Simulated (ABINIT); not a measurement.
**Geometry relaxation of Al (part 1 of 3)**

- system: Al (P6₃/mmc, 2 atoms in the cell)
- method: Kohn-Sham DFT of a periodic cell, LDA, PseudoDojo NC SR LDA v0.4.1 standard, no spin polarisation (ABINIT 10.8.3)

The structure derives from a Materials Project entry.

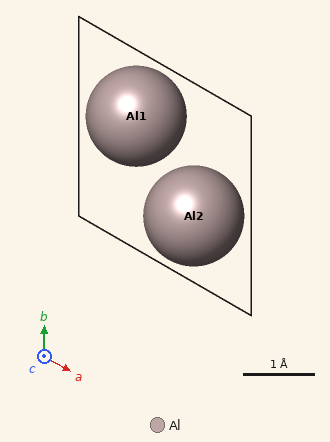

**Figure 1.** The input geometry (spheres-only view of the cell of the calculation, along the c axis; atoms are numbered from 1 in the order of the input). An atom can appear more than once, as a periodic image.

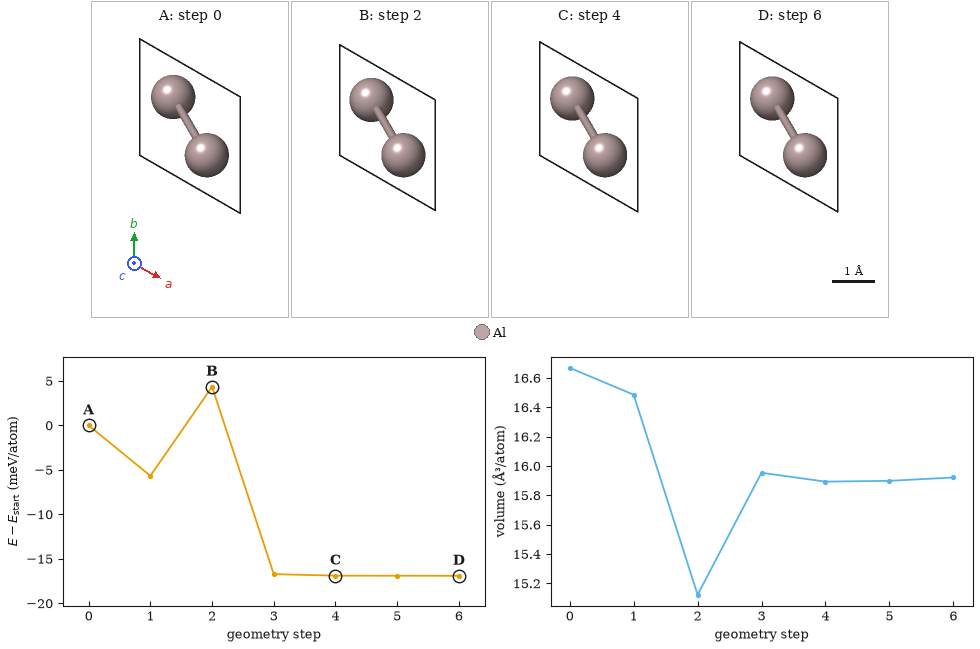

**Figure 2.** Frames of the relaxation (ball-and-stick view of the cell of the calculation, along the c axis) above the curves, on which the letters mark them (steps are counted from 0).

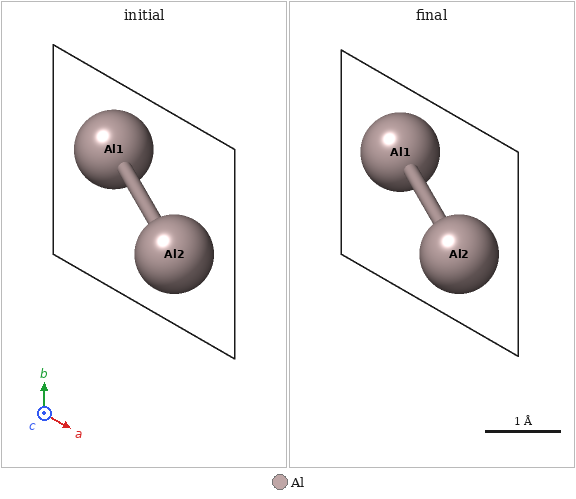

**Figure 3.** Before (left) and after (right) the relaxation, at one scale (ball-and-stick view of the cell of the calculation, along the c axis). Over 6 geometry steps the energy falls by 16.9 meV per atom. All forces vanish by symmetry, so only the cell relaxes. No atom moves by more than 0.005 Å relative to the cell. Cell: a = b 2.812 → 2.742 Å (−2.5 %), c 4.867 → 4.892 Å (+0.5 %). Volume −4.5 %. Among the contacts that change: Al1–Al1 2.812 → 2.742 Å, Al1–Al2 2.925 → 2.914 Å. The space group stays P6_3/mmc (No. 194). (Atoms are counted from 1 in the order of the input.)

The input and output of the run follow.

Input
```
# Pseudopotentials
pp_dirpath "./"
pseudos "Al.upf"

# Structure
acell 3*1.0 Angstrom
rprim
     2.8124553515     0.0000000000     0.0000000000
    -1.4062276757     2.4356577814     0.0000000000
     0.0000000000     0.0000000000     4.8668500000
ntypat 1
znucl 13
natom 2
typat 1 1
chkprim 0
chksymtnons 0
tolsym 1.0e-6
xred
            1/3            2/3            1/4
            2/3            1/3            3/4

# Plane-wave basis
ecut 22.0
ecutsm 0.5

# k points
kptopt 1
ngkpt 8 8 4
nshiftk 1
shiftk 0.0 0.0 0.0

# Exchange and correlation
ixc 7

# Bands and occupations
nband 7
occopt 3
tsmear 0.05 eV

# SCF cycle
nstep 80
tolvrs 1.0e-12

# Output
iomode 3
prteig 0
prtebands 0
prtwf 0
prtden 0

# Relaxation
ionmov 2
optcell 2
ntime 50
tolmxf 2.0e-5
dilatmx 1.08
```

Command:
```bash
mpirun --bind-to none -np 4 abinit run.abi > log 2>&1
```

What the program printed
```
.Version 10.8.3 of ABINIT
 Symmetries : space group P6_3/m m c (#194); Bravais hP (primitive hexag.)
================================================================================
 Values of the parameters that define the memory need of the present run
     intxc =       0    ionmov =       2      iscf =       7    lmnmax =       6
     lnmax =       6     mgfft =      45  mpssoang =       3    mqgrid =    3001
     natom =       2  nloc_mem =       1    nspden =       1   nspinor =       1
    nsppol =       1      nsym =      24    n1xccc =    2501    ntypat =       1
    occopt =       3   xclevel =       1
       mpw =        1414          nfft =       32805          nkpt =          30
================================================================================
================================================================================

--------------------------------------------------------------------------------
------------- Echo of variables that govern the present computation ------------
--------------------------------------------------------------------------------
 -outvars: echo values of preprocessed input variables --------
            acell      1.8897261259E+00  1.8897261259E+00  1.8897261259E+00 Bohr
              amu      2.69815390E+01
          chkprim           0
      chksymtnons           0
          dilatmx      1.08000000E+00
             ecut      2.20000000E+01 Hartree
           ecutsm      5.00000000E-01 Hartree
           ionmov           2
              ixc           7
         kptrlatt        8    0    0      0    8    0      0    0    4
          kptrlen      3.67880544E+01
            natom           2
            nband           7
            ngfft          27      27      45
             nkpt          30
            nstep          80
             nsym          24
            ntime          50
           ntypat           1
           occopt           3
          optcell           2
           prtden           0
        prtebands           0
           prteig           0
            prtwf           0
            rprim      2.8124553515E+00  0.0000000000E+00  0.0000000000E+00
                      -1.4062276757E+00  2.4356577814E+00  0.0000000000E+00
                       0.0000000000E+00  0.0000000000E+00  4.8668500000E+00
          spgroup         194
           tolmxf      2.00000000E-05
           tolsym      1.00000000E-06
           tolvrs      1.00000000E-12
           tsmear      1.83746611E-03 Hartree
            typat      1  1
           xangst      3.3333281231E-11  1.6237718543E+00  1.2167125000E+00
                       1.4062276758E+00  8.1188592713E-01  3.6501375000E+00
            xcart      6.2990772404E-11  3.0684840955E+00  2.2992533990E+00
                       2.6573851779E+00  1.5342420478E+00  6.8977601969E+00
             xred      3.3333333333E-01  6.6666666667E-01  2.5000000000E-01
                       6.6666666667E-01  3.3333333333E-01  7.5000000000E-01
            znucl       13.00000

================================================================================

 chkinp: Checking input parameters for consistency.

================================================================================
== DATASET  1 ==================================================================

--- !DatasetInfo
iteration_state: {dtset: 1, }
dimensions: {natom: 2, nkpt: 30, mband: 7, nsppol: 1, nspinor: 1, nspden: 1, mpw: 1414, }
cutoff_energies: {ecut:  22.0, pawecutdg:  -1.0, }
electrons: {nelect:   6.00000000E+00, charge:   0.00000000E+00, occopt:   3.00000000E+00, tsmear:   1.83746611E-03, }
meta: {optdriver: 0, ionmov: 2, optcell: 2, iscf: 7, paral_kgb: 0, }
...

 Exchange-correlation functional for the present dataset will be:
  LDA: Perdew-Wang 92 LSD fit to Ceperley-Alder data - ixc=7
  J.P.Perdew and Y.Wang, PRB 45, 13244 (1992)

 Real(R)+Recip(G) space primitive vectors, cartesian coordinates (Bohr,Bohr^-1):
 R(1)=  5.3147704  0.0000000  0.0000000  G(1)=  0.1881549  0.1086313  0.0000000
 R(2)= -2.6573852  4.6027261  0.0000000  G(2)=  0.0000000  0.2172625  0.0000000
 R(3)=  0.0000000  0.0000000  9.1970136  G(3)=  0.0000000  0.0000000  0.1087309
 Unit cell volume ucvol=  2.2498132E+02 bohr^3
 Angles (23,13,12)=  9.00000000E+01  9.00000000E+01  1.20000000E+02 degrees

 getcut: wavevector=  0.0000  0.0000  0.0000  ngfft=  27  27  45
         ecut(hartree)=     25.661   => boxcut(ratio)=   2.09800

--- Pseudopotential description ------------------------------------------------
- pspini: atom type   1  psp file is ./Al.upf
  13.00000   3.00000  180309                  znucl, zion, pspdat
12 -1012 2 -1 1854                            pspcod,pspxc,lmax,lloc,mmax
     nproj     2     2     2

   6.89269717E+00                                ecore*ucvol(ha*bohr**3)
--------------------------------------------------------------------------------

================================================================================

=== [ionmov= 2] Broyden-Fletcher-Goldfarb-Shanno method (forces)
================================================================================

--- Iteration: ( 1/50) Internal Cycle: (1/1)
--------------------------------------------------------------------------------

---SELF-CONSISTENT-FIELD CONVERGENCE--------------------------------------------

--- !BeginCycle
iteration_state: {dtset: 1, itime: 1, icycle: 1, }
solver: {iscf: 7, nstep: 80, nline: 4, wfoptalg: 0, }
tolerances: {tolvrs: 1.00E-12, }
...

     iter   Etot(hartree)      deltaE(h)  residm     vres2
 ETOT  1  -4.7180563251356    -4.718E+00 1.841E-02 2.263E+00
 ETOT  2  -4.7199057709893    -1.849E-03 1.403E-03 1.170E-01
 ETOT  3  -4.7199181182900    -1.235E-05 3.019E-03 2.767E-04
 ETOT  4  -4.7199181506166    -3.233E-08 6.212E-04 2.130E-06
 ETOT  5  -4.7199181509104    -2.938E-10 8.617E-04 1.763E-08
 ETOT  6  -4.7199181509125    -2.108E-12 2.399E-04 4.837E-11
 ETOT  7  -4.7199181509125     1.954E-14 2.293E-04 1.388E-13

 At SCF step    7       vres2   =  1.39E-13 < tolvrs=  1.00E-12 =>converged.

 Cartesian components of stress tensor (hartree/bohr^3)
  sigma(1 1)=  1.80414752E-04  sigma(3 2)=  0.00000000E+00
  sigma(2 2)=  1.80414752E-04  sigma(3 1)=  0.00000000E+00
  sigma(3 3)=  5.73176058E-06  sigma(2 1)= -6.49902808E-15

--- !ResultsGS
iteration_state: {dtset: 1, itime: 1, icycle: 1, }
comment   : Summary of ground state results
lattice_vectors:
- [  5.3147704,   0.0000000,   0.0000000, ]
- [ -2.6573852,   4.6027261,   0.0000000, ]
- [  0.0000000,   0.0000000,   9.1970136, ]
lattice_lengths: [   5.31477,    5.31477,    9.19701, ]
lattice_angles: [ 90.000,  90.000, 120.000, ] # degrees, (23, 13, 12)
lattice_volume:   2.2498132E+02
convergence: {deltae:  1.954E-14, res2:  1.388E-13, residm:  2.293E-04, diffor: null, }
etotal    :  -4.71991815E+00
entropy   :   0.00000000E+00
fermie    :   2.71157827E-01
cartesian_stress_tensor: # hartree/bohr^3
- [  1.80414752E-04,  -6.49902808E-15,   0.00000000E+00, ]
- [ -6.49902808E-15,   1.80414752E-04,   0.00000000E+00, ]
- [  0.00000000E+00,   0.00000000E+00,   5.73176058E-06, ]
pressure_GPa:  -3.5949E+00
xred      :
- [  3.3333E-01,   6.6667E-01,   2.5000E-01, Al]
- [  6.6667E-01,   3.3333E-01,   7.5000E-01, Al]
cartesian_forces: # hartree/bohr
- [ -2.53317175E-29,   1.46252739E-29,   1.87375274E-27, ]
- [  2.53317175E-29,  -1.46252739E-29,  -1.87375274E-27, ]
force_length_stats: {min:   1.87398104E-27, max:   1.87398104E-27, mean:   1.87398104E-27, }
...

 Integrated electronic density in atomic spheres:
 ------------------------------------------------
 Atom  Sphere_radius  Integrated_density
    1        2.00000          0.89835760
    2        2.00000          0.89835760

---OUTPUT-----------------------------------------------------------------------

 Cartesian coordinates (xcart) [bohr]
  6.29907724044349E-11  3.06848409552144E+00  2.29925339896857E+00
  2.65738517787085E+00  1.53424204776072E+00  6.89776019690572E+00
 Reduced coordinates (xred)
  3.33333333333333E-01  6.66666666666667E-01  2.50000000000000E-01
  6.66666666666667E-01  3.33333333333333E-01  7.50000000000000E-01
 Cartesian forces (fcart) [Ha/bohr]; max,rms= 1.87375E-27 1.08194E-27 (free atoms)
 -2.53317174868841E-29  1.46252739106591E-29  1.87375274033722E-27
  2.53317174868841E-29 -1.46252739106591E-29 -1.87375274033722E-27
 Gradient of E wrt nuclear positions in reduced coordinates (gred)
  1.34632261157719E-28 -1.34632261157719E-28 -1.72329294281881E-26
 -1.34632261157719E-28  1.34632261157719E-28  1.72329294281881E-26
 Scale of Primitive Cell (acell) [bohr]
  1.88972612590778E+00  1.88972612590778E+00  1.88972612590778E+00
 Real space primitive translations (rprimd) [bohr]
  5.31477035567871E+00  0.00000000000000E+00  0.00000000000000E+00
 -2.65738517774487E+00  4.60272614328217E+00  0.00000000000000E+00
  0.00000000000000E+00  0.00000000000000E+00  9.19701359587429E+00
 Unitary Cell Volume (ucvol) [Bohr^3]=  2.24981323937707E+02
 Angles (23,13,12)= [degrees]
  9.00000000000000E+01  9.00000000000000E+01  1.19999999999204E+02
 Lengths [Bohr]
  5.31477035567871E+00  5.31477035561756E+00  9.19701359587429E+00
 Stress tensor in cartesian coordinates (strten) [Ha/bohr^3]
  1.80414752388316E-04 -6.49902807553065E-15  0.00000000000000E+00
 -6.49902807553065E-15  1.80414752390524E-04  0.00000000000000E+00
  0.00000000000000E+00  0.00000000000000E+00  5.73176057872132E-06
 Total energy (etotal) [Ha]= -4.71991815091251E+00

--- Iteration: ( 2/50) Internal Cycle: (1/1)
--------------------------------------------------------------------------------

---SELF-CONSISTENT-FIELD CONVERGENCE--------------------------------------------

--- !BeginCycle
iteration_state: {dtset: 1, itime: 2, icycle: 1, }
solver: {iscf: 7, nstep: 80, nline: 4, wfoptalg: 0, }
tolerances: {tolvrs: 1.00E-12, }
...

     iter   Etot(hartree)      deltaE(h)  residm     vres2
 ETOT  1  -4.7203326574302    -4.720E+00 1.546E-03 7.459E-03
 ETOT  2  -4.7203344801602    -1.823E-06 1.853E-04 9.652E-05
 ETOT  3  -4.7203344944612    -1.430E-08 3.205E-04 1.425E-06
 ETOT  4  -4.7203344946383    -1.772E-10 8.794E-05 2.130E-09
 ETOT  5  -4.7203344946386    -2.949E-13 4.275E-05 8.817E-12
 ETOT  6  -4.7203344946386     6.040E-14 5.661E-05 3.635E-14

 At SCF step    6       vres2   =  3.63E-14 < tolvrs=  1.00E-12 =>converged.

 Cartesian components of stress tensor (hartree/bohr^3)
  sigma(1 1)=  1.60599025E-04  sigma(3 2)=  0.00000000E+00
  sigma(2 2)=  1.60599025E-04  sigma(3 1)=  0.00000000E+00
  sigma(3 3)= -2.93688028E-05  sigma(2 1)= -6.15455698E-15
```
